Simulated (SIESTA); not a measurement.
System: As, space group Cmce (No. 64).

The given structure:
```yaml
crystal:
  lattice:
    - [1.82500, -5.50000, 0.00000]
    - [1.82500, 5.50000, 0.00000]
    - [0.00000, 0.00000, 4.47000]
  atoms:
    - { symbol: As, position: [0.39000, 0.61000, 0.56000] }
    - { symbol: As, position: [0.89000, 0.11000, 0.94000] }
    - { symbol: As, position: [0.61000, 0.39000, 0.44000] }
    - { symbol: As, position: [0.11000, 0.89000, 0.06000] }
```

Calculation (SIESTA 5.4.2): DFT in numerical atomic orbitals with pseudopotentials, no spin polarisation; energies at scaled volumes of the given cell, shape and fractions fixed, counted from the fit's minimum, third-order Birch-Murnaghan fit. Level: PBEsol.

k mesh 8×8×6; occupations Fermi–Dirac; smearing width 0.05 eV; potentials PseudoDojo 0.4 standard, converted to PSML, two zetas on semicore shells; program settings basis DZP, mesh cutoff 500 Ry.

Describe the result: the energy and pressure against volume. The volume takes the values 21.09, 21.54, 21.99, 22.43, 22.88, 23.33, 23.78 Å³/atom.

A third-order Birch–Murnaghan fit gives V0 = 23.18 Å³/atom, B0 = 64 GPa and B′ = 4.2. The energy is 44.39 meV/atom at volume 21.09 Å³/atom and 2.98 meV/atom at 23.78 Å³/atom; the lowest computed point is at volume 23.33 Å³/atom (0.19 meV/atom). The pressure falls from 7.44 GPa at volume 21.09 Å³/atom to −1.55 GPa at 23.78 Å³/atom, and changes sign near 23.19 Å³/atom.

```
volume (Å³/atom)  energy (meV/atom)  pressure (GPa)
           21.09              44.39            7.44
           21.54              26.38            5.48
           21.99              13.48            3.78
           22.43               5.08            2.26
           22.88               0.77            0.87
           23.33               0.19           -0.41
           23.78               2.98           -1.55
```

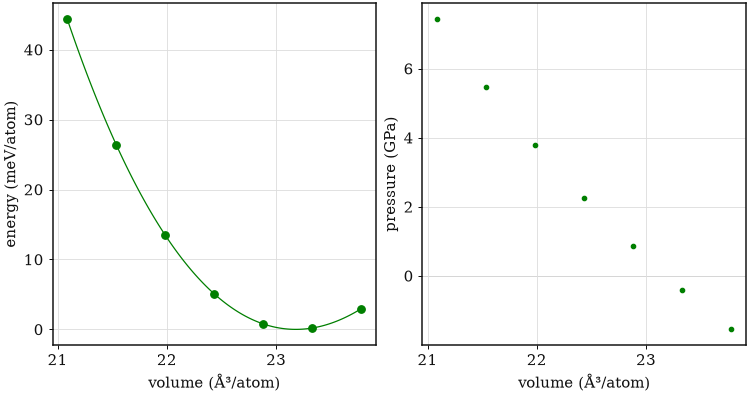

Caveats: mulliken charges mean little with such far-reaching orbitals; the atomic fractions, and in a volume scan the shape, are frozen while scaling, which makes layered, chain and framework solids too stiff.

Cost: the PBEsol equation of state behind this (4 atoms in its input) took 13 min (wall time) on one thread of Arm Neoverse V1. The host was shared with other jobs.
